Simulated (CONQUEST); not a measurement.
**A series of single points on ZrAs$_{2}$**

System: ZrAs$_{2}$ (Pnma, 12 atoms in the cell).
Method: Kohn-Sham DFT of a periodic cell, PBEsol, PseudoDojo NC PBEsol, no spin polarisation (CONQUEST 1.3).

The 7 runs differ only in the geometry, by an even scaling of the cell at fixed fractional positions. The structure derives from an entry of the Crystallography Open Database.

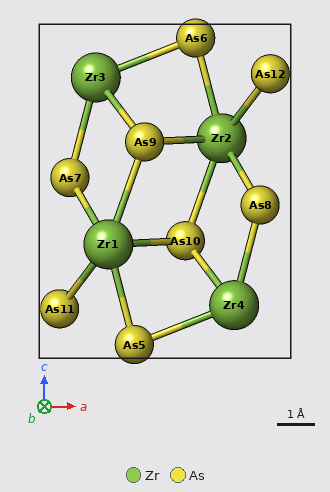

Figure 1. The structure of run 4 (ball-and-stick view of the cell of the calculation, set on other vectors, along the b axis; atoms are numbered from 1 in the order of the input). An atom can appear more than once, as a periodic image.

### Input of run 4
```
IO.Title ZrAs2
IO.Coordinates coords.dat
IO.FractionalAtomicCoords T
IO.Iprint 2
IO.Iprint_init 1
General.NumberOfSpecies 2
General.PseudopotentialType hamann
AtomMove.TypeOfRun static
AtomMove.FullStress T
Grid.PointsAlongX 36
Grid.PointsAlongY 64
Grid.PointsAlongZ 96
DM.SolutionMethod diagon
Diag.MPMesh T
Diag.GammaCentred T
Diag.MPMeshX 7
Diag.MPMeshY 4
Diag.MPMeshZ 3
Diag.kT 0.00183747
minE.SCTolerance 1e-6
SC.MaxIters 100
IO.AtomChargeOutput T
%block ChemicalSpeciesLabel
1 91.220 Zr
2 74.920 As
%endblock
```

Command:
```bash
OMP_NUM_THREADS=1 Conquest
```

Lattice vectors (Å) and fractional positions of run 4:
```
   3.689000    0.000000    0.000000
   0.000000    6.801000    0.000000
   0.000000    0.000000    9.027000
Zr  0.750000  0.275000  0.341000
Zr  0.250000  0.725000  0.659000
Zr  0.250000  0.225000  0.841000
Zr  0.750000  0.775000  0.159000
As  0.750000  0.378000  0.041000
As  0.250000  0.622000  0.959000
As  0.250000  0.122000  0.541000
As  0.750000  0.878000  0.459000
As  0.750000  0.419000  0.648000
As  0.250000  0.581000  0.352000
As  0.250000  0.081000  0.148000
As  0.750000  0.919000  0.852000
```

Run 6 has the same physical settings and fractional positions; its lattice vectors (Å) are:
```
   3.737545    0.000000    0.000000
   0.000000    6.890497    0.000000
   0.000000    0.000000    9.145790
```

### Results, with one run withheld

| run | volume per atom (Å³) | free energy per atom, from the lowest run given (meV) | pressure (GPa) |
| --- | --- | --- | --- |
| 1 | 17.741 | 31.78 | 8.83 |
| 2 | 18.118 | 14.35 | 6.02 |
| 3 | 18.496 | 3.80 | 2.98 |
| 4 | 18.873 | 0.00 | 0.33 |
| 5 | 19.251 | 1.93 | −1.98 |
| 6 | 19.628 | ? | ? |
| 7 | 20.006 | 20.32 | −5.81 |

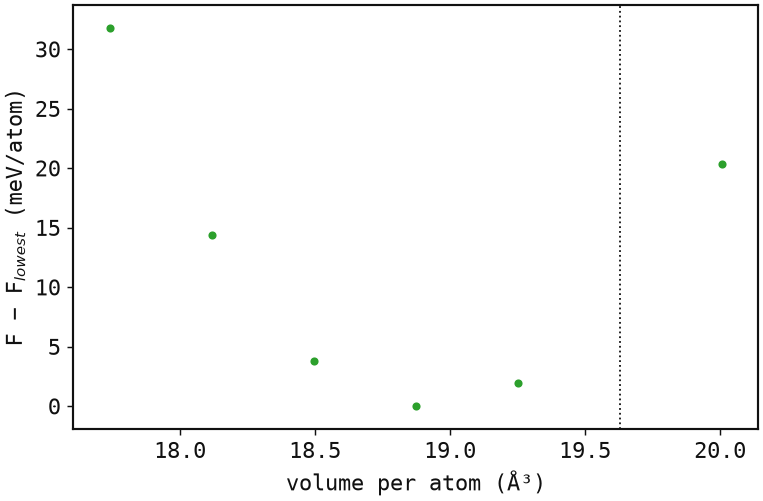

Figure 2. Free energy per atom of the runs given; the dotted line marks run 6.

What should run 6 give?

A cubic polynomial in V^(−2/3) (the Birch–Murnaghan form), fitted to the 6 runs given, misses them by at most 0.11 meV per atom. With x = V^(−2/3) − 0.14182 Å⁻², it reads F = 0.83216 + 1690.2 x + 8.1109e+05 x² + 2.5597e+06 x³ (meV per atom). At run 6 it gives 8.83 meV per atom, and the run itself gives 8.88. The slope of the fit gives a pressure −dF/dV of −3.95 GPa there, and the run prints −3.88 GPa. The two needn't agree exactly: the fit is approximate, and the printed stress carries an error of its own. The fit has its minimum at 18.933 Å³ per atom, where V d²F/dV² gives 120 GPa. Cell shape and fractional positions are held, so this is the stiffness under even scaling; the relaxed bulk modulus wasn't computed.

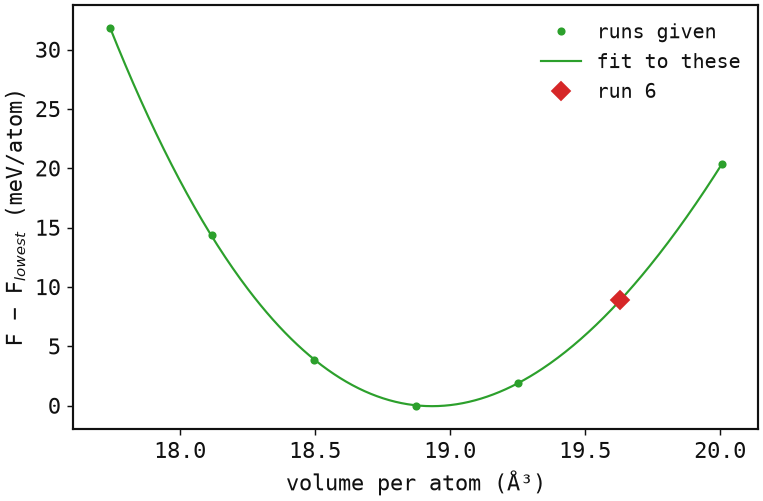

Figure 3. The fit and the withheld run.

### Some lines of the output (run 6)
```
[...]
          DFT Total Energy                 :     -1050.097343275277126 Ha
          Free Energy (E-TS)               :     -1050.108560852533628 Ha
          DFT Total Energy                 :     -1050.107371253899601 Ha
          Free Energy (E-TS)               :     -1050.108528877434765 Ha
          DFT Total Energy                 :     -1050.107432088710766 Ha
          Free Energy (E-TS)               :     -1050.108481130237124 Ha
          DFT Total Energy                 :     -1050.107566860411225 Ha
          Free Energy (E-TS)               :     -1050.108477970053627 Ha
          DFT Total Energy                 :     -1050.107570925991240 Ha
          Free Energy (E-TS)               :     -1050.108478056637523 Ha
          DFT Total Energy                 :     -1050.107571984700598 Ha
      | Free Energy as E-TS      =     -1050.108478056637523 Ha
      |* DFT total energy        =     -1050.107571984700598 Ha
    force: Average pressure:     -3.88327507 GPa
```

Notes: With a small basis of atomic orbitals these values can differ much from converged plane-wave results.

Run times: 7 timed runs behind this (PBEsol equation of state) took 4.7 to 5.2 min of wall time each (median 4.9 min), on one thread of Intel Xeon Platinum 8259CL (Skylake/Cascade Lake). The hosts were shared with other jobs, which can slow a run.
